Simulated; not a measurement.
CaPd₅: several calculations on one system

### Relaxation

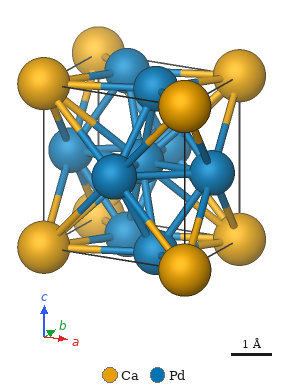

Solid CaPd5 (set up in P6/mmm) (coarse preliminary run), before the relaxation. Style: ball-and-stick. Shown: the cell of the calculation, slightly off an axis.

Level of theory: DFT PBEsol, scalar-relativistic, plane waves, PAW.

Input file:
```yaml
crystal:
  lattice:
    - [5.1469988078, 0.0, 0.0]
    - [-2.5734994039, 4.4574317208, 0.0]
    - [0.0, 0.0, 4.224]
  atoms:
    - { symbol: Ca, position: [0.0, 0.0, 0.0] }
    - { symbol: Pd, position: [0.5, 0.0, 0.5] }
    - { symbol: Pd, position: [0.5, 0.5, 0.5] }
    - { symbol: Pd, position: [0.0, 0.5, 0.5] }
    - { symbol: Pd, position: [0.3333333333, 0.6666666667, 0.0] }
    - { symbol: Pd, position: [0.6666666667, 0.3333333333, 0.0] }
basis:
  ecutwfc: 420
kpoints:
  mp_grid: { grid: [6, 6, 6] }
hamiltonian:
  xc: pbesol
scf:
  occupations: { method: gaussian, width: 0.1 }
output:
  forces: true
  stress: true
  eigenvalues: true
relax:
  adjacent_minimum: "off"
  f_tol: 0.05
  max_steps: 80
  cell: { stress_tol: 0.5 }
```

Launched with:
```bash
dft run input.yaml --threads 1 --pin off --max-ram 2560MiB --backend cpu --events-out ev --progress --plain --runs-dir out
```

**Predict the outcome.**

The energy falls by 0.346 eV per cell of the calculation in 3 accepted moves (4 points after the start). All forces vanish by symmetry, so only the cell relaxes. The pressure goes from 13.94 to −0.03 GPa. At 1 point the geometry stayed and the basis and grid were re-selected for the new cell (energy shift of 1.8 meV per cell of the calculation at most each time). No atom moves by more than 0.005 Å relative to the cell. Cell: a = b 5.147 → 5.245 Å (+1.9 %), c 4.224 → 4.403 Å (+4.2 %). Volume +8.3 %. Near-neighbour distances that change, for instance: Ca1–Pd2 3.329 → 3.424 Å, Pd2–Pd5 2.582 → 2.672 Å, Ca1–Pd5 2.972 → 3.028 Å, Pd2–Pd3 2.573 → 2.623 Å. The space group stays P6/mmm (No. 191).

After the run, drawn alike:

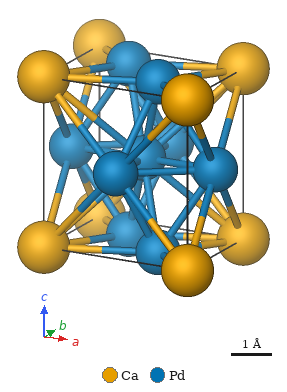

### Relaxation

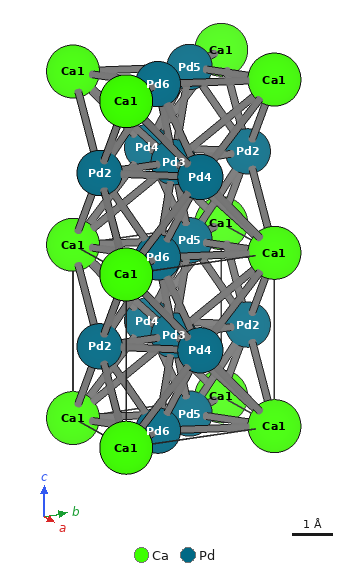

This is the input geometry for a relaxation of a crystal of CaPd$_{5}$ (set up in P6/mmm). The picture is a ball-and-stick view of the cell of the calculation, repeated 1 × 1 × 2 with one cell outlined, seen slightly off an axis.

Computed with DFT PBEsol, scalar-relativistic, plane waves, PAW.

Input file:
```yaml
crystal:
  lattice:
    - [5.2454456867, 0.0, 0.0]
    - [-2.6227228434, 4.5426892189, 0.0]
    - [0.0, 0.0, 4.4025638475]
  atoms:
    - { symbol: Ca, position: [0.0, 0.0, 0.0] }
    - { symbol: Pd, position: [0.5, 0.0, 0.5] }
    - { symbol: Pd, position: [0.5, 0.5, 0.5] }
    - { symbol: Pd, position: [0.0, 0.5, 0.5] }
    - { symbol: Pd, position: [0.3333333333, 0.6666666667, 0.0] }
    - { symbol: Pd, position: [0.6666666667, 0.3333333333, 0.0] }
basis:
  ecutwfc: 420
kpoints:
  mp_grid: { grid: [12, 12, 8] }
hamiltonian:
  xc: pbesol
scf:
  occupations: { method: gaussian, width: 0.1 }
output:
  forces: true
  stress: true
  eigenvalues: true
relax:
  adjacent_minimum: "off"
  f_tol: 0.005
  max_steps: 80
  cell: { stress_tol: 0.05 }
```

Launched with:
```bash
dft run input.yaml --threads 1 --pin off --max-ram 2560MiB --backend cpu --events-out ev --progress --plain --runs-dir out
```

**Predict the outcome.**

The atoms keep their places relative to the cell (all moves are under 0.005 Å). The volume changes by +0.1 %, with a = b 5.245 → 5.260 Å (+0.3 %), c 4.403 → 4.381 Å (−0.5 %). Among the contacts that change: Ca1–Pd5 3.028 → 3.037 Å, Pd2–Pd3 2.623 → 2.630 Å, Pd2–Pd5 2.672 → 2.665 Å. The space group stays P6/mmm (No. 191). The energy falls by 1.8 meV per cell of the calculation in 2 accepted moves (3 points after the start). All forces vanish by symmetry, so only the cell relaxes. The pressure goes from −0.01 to 0.00 GPa. The SCF was repeated once at an unchanged geometry on a basis and grid sized afresh for the cell, which shifted the energy by less than 0.05 meV per cell of the calculation at most. The run took 2 min on 1 thread of Arm Neoverse V2, with other jobs on the host, peak memory 0.64 GiB.

### Series

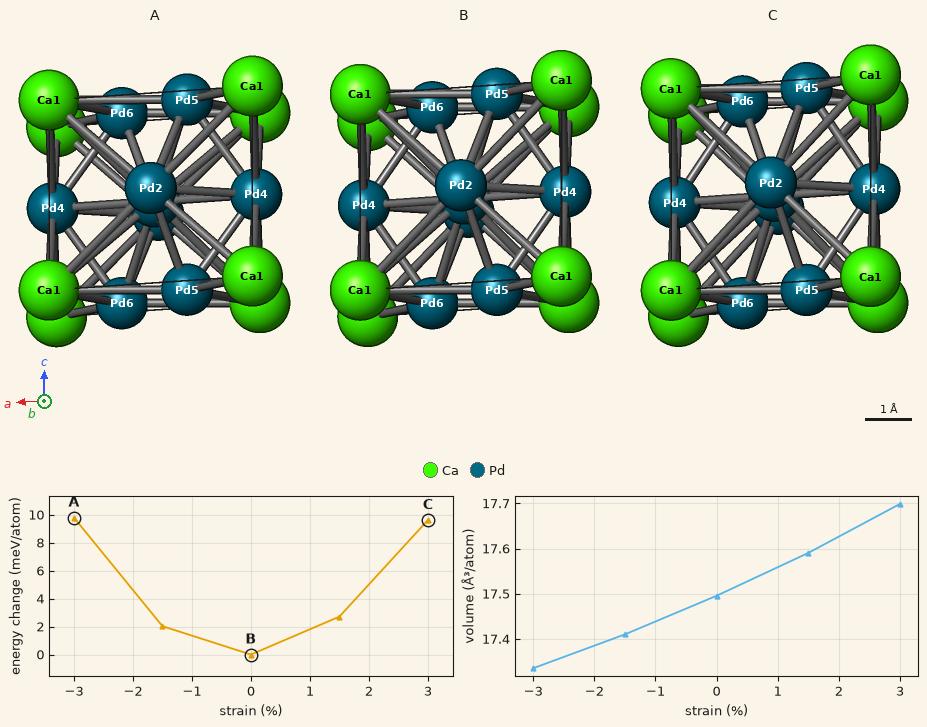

Members of a series of calculations on solid CaPd5 (set up in P6/mmm), marked on the first curve. A ball-and-stick model of the cell of the calculation, seen from a free direction.

Theory: DFT PBEsol, scalar-relativistic, plane waves, PAW. (plane-wave cutoff 420 eV; k-point mesh 12 × 12 × 8; occupations gaussian; smearing width 0.1 eV; no spin polarisation)

### Which kind of strain is it, and how does the structure respond?

Uniaxial strain along c; a, b and atoms relaxed. A (strain −3.0 %): energy change 9.8 meV/atom, volume 17.34 Å³ per atom. B (strain 0.0 %): energy change 0.0 meV/atom, volume 17.50 Å³ per atom. C (strain 3.0 %): energy change 9.6 meV/atom, volume 17.70 Å³ per atom. The rest compares A with C. Cell: a = b 5.316 → 5.213 Å (−1.9 %), c 4.250 → 4.512 Å (+6.2 %). Volume +2.1 %. Among the bonded contacts that change: Pd–Pd 2.621 → 2.712 Å, Ca–Pd 3.069 → 3.010 Å, Pd–Pd 2.658 → 2.606 Å.
